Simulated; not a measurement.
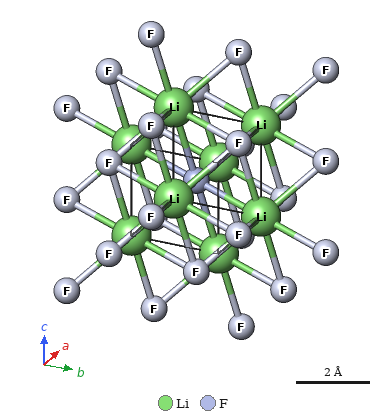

The crystal in a ball-and-stick representation, seen from a general direction. The lines enclose the conventional unit cell; boundary atoms appear with their images. Atoms just outside the outline that bond to atoms inside are added, in fainter colours.

LiF, space group P4/mmm (No. 123), a = 2.66 Å, b = 2.66 Å, c = 2.76 Å, α = 90.00°, β = 90.00°, γ = 90.00°.

The numbers come from DFT PBE, scalar-relativistic, plane waves, PAW, using an energy cutoff of 420 eV, 10×10×10 k-mesh, Gaussian smearing of 0.05 eV, no spin polarisation.

Classify it as metallic or gapped, with the value.

An insulator at this level, with a gap of 6.28 eV on the k-mesh (the true edges may lie between mesh points, so the gap can be somewhat smaller).

What is the pressure at this volume?

The computed pressure is -7.5 GPa (stretched: it would shrink). The stress isn't hydrostatic: its largest component is 12.9 GPa in size.

The model was built from a structure listed in the Materials Project. The cell was then strained or its atoms displaced on purpose. The program was used for an electronic-structure calculation on it.

At this level of theory the cell isn't at rest (stretched, at -7 GPa), so its distances can differ from those at equilibrium, the more so the softer the solid.

The PBE single point behind this (2 atoms in its input) took 1.1 s (wall time) on one thread (processor not recorded). Command: `dft run input.yaml --threads 1 --pin off --max-ram 1228MiB --backend cpu --events-out ev --progress --plain --runs-dir out`. The program was a development build.
